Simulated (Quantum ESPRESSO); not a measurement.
# Pt: 7 runs along one coordinate

System: Pt (Fm-3m, 1 atom in the cell).
Method: Kohn-Sham DFT of a periodic cell, rev-vdW-DF2, PseudoDojo 0.4.1 SR PBE standard, no spin polarisation (Quantum ESPRESSO 7.5).

The 7 runs differ only in the geometry, by an even scaling of the cell at fixed fractional positions. The structure derives from an entry of the Crystallography Open Database.

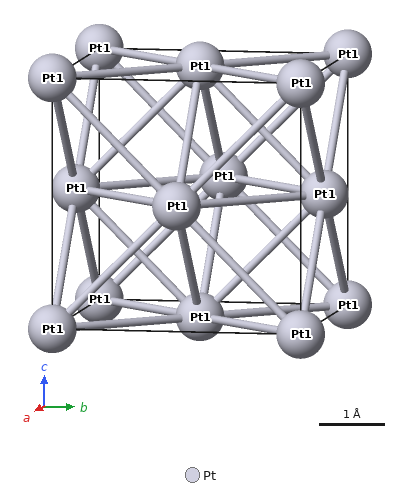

Figure 1. The structure of run 4 (ball-and-stick view of the cell 4 times as large as that of the calculation, set on its symmetry axes, seen slightly off an axis; atoms are numbered from 1 in the order of the input).

### Input of run 4
```
&CONTROL
  calculation = 'scf'
  prefix = 'pwscf'
  outdir = './tmp'
  pseudo_dir = './pseudo'
  tprnfor = .true.
  tstress = .true.
  disk_io = 'nowf'
/
&SYSTEM
  ibrav = 0
  nat = 1
  ntyp = 1
  ecutwfc = 84
  nbnd = 15
  input_dft = 'vdw-df2-b86r'
  occupations = 'smearing'
  smearing = 'fd'
  degauss = 0.00367493
/
&ELECTRONS
  conv_thr = 2d-10
  electron_maxstep = 120
  mixing_beta = 0.5
/
ATOMIC_SPECIES
Pt   195.0840 Pt.upf
CELL_PARAMETERS angstrom
   0.0000000000    1.9609000000    1.9609000000
   1.9609000000    0.0000000000    1.9609000000
   1.9609000000    1.9609000000    0.0000000000
ATOMIC_POSITIONS crystal
Pt     0.0000000000    0.0000000000    0.0000000000
K_POINTS automatic
12 12 12 0 0 0
```

Command:
```bash
OMP_NUM_THREADS=1 pw.x -in pw.in > pw.out
```

Lattice vectors (Å) and fractional positions of run 4:
```
   0.000000    1.960900    1.960900
   1.960900    0.000000    1.960900
   1.960900    1.960900    0.000000
Pt  0.000000  0.000000  0.000000
```

Run 6 differs from it as follows:
```diff
-   0.0000000000    1.9609000000    1.9609000000
-   1.9609000000    0.0000000000    1.9609000000
-   1.9609000000    1.9609000000    0.0000000000
+   0.0000000000    1.9867042750    1.9867042750
+   1.9867042750    0.0000000000    1.9867042750
+   1.9867042750    1.9867042750    0.0000000000
```

### Results, with one run withheld

| run | volume per atom (Å³) | free energy per atom, from the lowest run given (meV) | pressure (GPa) |
| --- | --- | --- | --- |
| 1 | 14.175 | 95.18 | 27.09 |
| 2 | 14.477 | 51.74 | 19.10 |
| 3 | 14.778 | 22.46 | 12.04 |
| 4 | 15.080 | 5.70 | 5.79 |
| 5 | 15.381 | 0.00 | 0.28 |
| 6 | 15.683 | ? | ? |
| 7 | 15.985 | 16.70 | −8.86 |

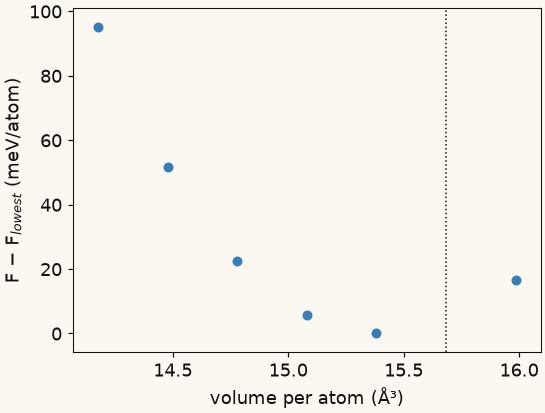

Figure 2. Free energy per atom of the runs given; the dotted line marks run 6.

Fit the runs given and predict run 6.

A cubic polynomial in V^(−2/3) (the Birch–Murnaghan form), fitted to the 6 runs given, misses them by at most 0.03 meV per atom. With x = V^(−2/3) − 0.16471 Å⁻², it reads F = 10.99 + 7013 x + 1.1295e+06 x² + 4.5007e+06 x³ (meV per atom). At run 6 it gives 4.02 meV per atom, and the run itself gives 4.05. The slope of the fit gives a pressure −dF/dV of −4.53 GPa there, and the run prints −4.58 GPa. The two needn't agree exactly: the fit is approximate, and the printed stress carries an error of its own. The fit has its minimum at 15.401 Å³ per atom, where V d²F/dV² gives 262 GPa: the bulk modulus at this level, since symmetry fixes the shape and the positions.

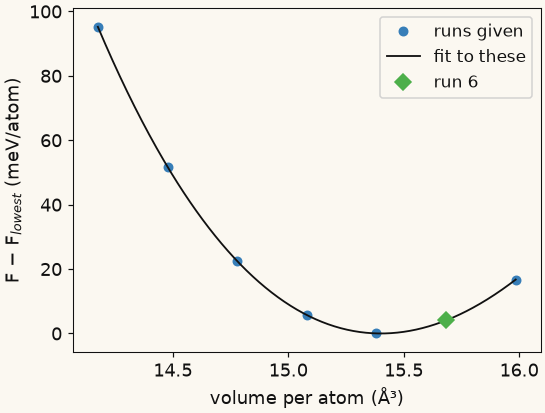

Figure 3. The fit and the withheld run.

### Some lines of the output (run 6)
```
[...]
     unit-cell volume          =     105.8343 (a.u.)^3
     number of k points=    72  Fermi-Dirac smearing, width (Ry)=  0.0037
     total energy              =    -261.19775690 Ry
     total energy              =    -261.21816976 Ry
     total energy              =    -261.21864324 Ry
     total energy              =    -261.21867123 Ry
     total energy              =    -261.21867275 Ry
     total energy              =    -261.21867276 Ry
     total energy              =    -261.21867277 Ry
     the Fermi energy is    22.2581 ev
!    total energy              =    -261.21867277 Ry
     The total energy is F=E-TS. E is the sum of the following terms:
     Computing stress (Cartesian axis) and pressure
          total   stress  (Ry/bohr**3)                   (kbar)     P=      -45.84
```

Notes: Also noted for this run: potentials made for another functional. Points of doubt noted for this run: potentials made for another functional. Spin–orbit coupling is left out, which matters for Pt.

Cost: 7 timed runs behind this (rev-vdW-DF2 single point) needed 85 to 87 s of wall time each (median 86 s), on one thread of AMD EPYC 7R13 (Zen 3). The hosts were shared, so the times are rough.
